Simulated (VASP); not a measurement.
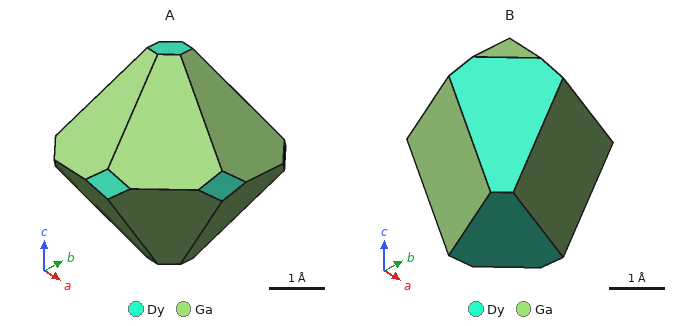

Computed Voronoi cells of the 2 sites of this structure, drawn to one scale and in one orientation; each face has the colour of the neighbour behind it.

DyGa2, space group P6/mmm (No. 191), a = 4.199 Å, b = 4.199 Å, c = 4.066 Å, α = 90.00°, β = 90.00°, γ = 120.00°

```
site  Wyckoff       x       y       z
  Dy       1a  0.0000  0.0000  0.0000
  Ga       2d  0.6667  0.3333  0.5000
```

Source: an entry of the Crystallography Open Database, as set up for an electronic-structure calculation.

Which cell belongs to which site?

A is Dy (12 faces above 1 % of the solid angle, 23.9 Å³, mostly facing Ga); B is Ga (11 faces above 1 % of the solid angle, 19.1 Å³, facing Ga 52 %, Dy 48 %).

Time and hardware: the PBE single point behind this (3 atoms in its input) needed 4.3 min of wall time on one MPI rank of Intel Xeon 6975P-C (Granite Rapids). Command: `mpirun -np 1 vasp_std > vasp.out`. The host was shared, so the time is rough.
